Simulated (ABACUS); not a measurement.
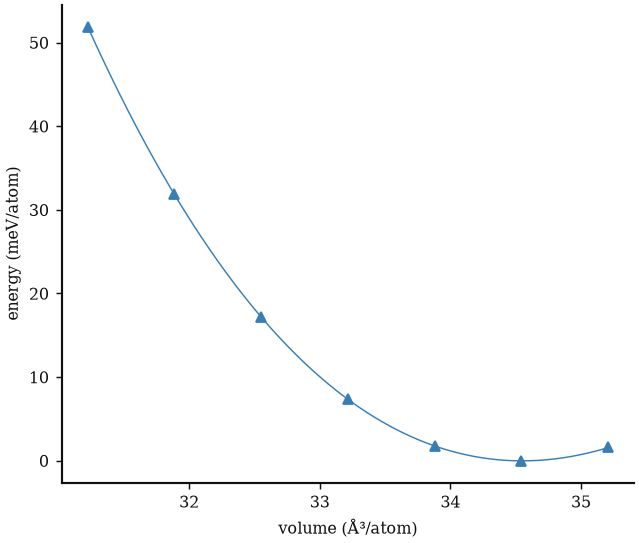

The figure shows the energy against volume for HgTe, space group F-43m (No. 216).

Starting cell:
```
Hg Te
1.0
     0.00000    3.21450    3.21450
     3.21450    0.00000    3.21450
     3.21450    3.21450    0.00000
Hg Te
1 1
Cartesian
  0.0000 0.0000 0.0000
  4.8217 4.8217 4.8217
```

Calculation (ABACUS 3.10.1): DFT in plane waves or numerical atomic orbitals with pseudopotentials, no spin polarisation; energies at scaled volumes of the given cell, shape and fractions fixed, counted from the fit's minimum, third-order Birch-Murnaghan fit. Level: PBEsol.

```tsv
setting	value
k mesh	7×7×7
occupations	Fermi–Dirac
smearing width	0.05 eV
potentials	PseudoDojo NC SR 0.4.1 PBEsol standard
wave cutoff	1129 eV
density cutoff	4517 eV
program settings	basis pw
```

This calculation gives: equilibrium volume 34.55 Å³/atom and bulk modulus 42.2 GPa.

Now Te is replaced by S on all its sites, which gives HgS in the same structure. The second calculation uses wave cutoff 897.976 eV and k mesh 8×8×8. Predict the effect.

The equilibrium volume falls from 34.55 to 25.33 Å³/atom (−27 %) and the bulk modulus rises from 42.2 to 60.4 GPa (+43 %).

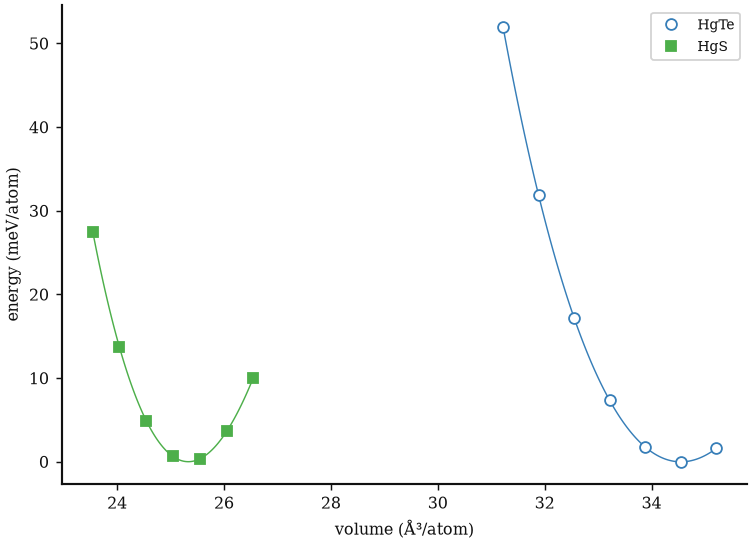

The two results together.

For both, limits of the calculation: spin-orbit coupling left out, heavy elements.

V0 and the bulk modulus come from third-order Birch–Murnaghan fits.

Time and hardware: 16 timed runs behind this (PBEsol equation of state; inputs of 2 atoms) needed 4.6 to 88 s of wall time each (median 12 s), on 4 MPI ranks of Intel Xeon 6975P-C (Granite Rapids) or Intel Xeon Platinum 8559C (Emerald Rapids). Launch command: `OMP_NUM_THREADS=1 mpirun -np 4 abacus > log`. The hosts were shared with other jobs, which can slow a run.
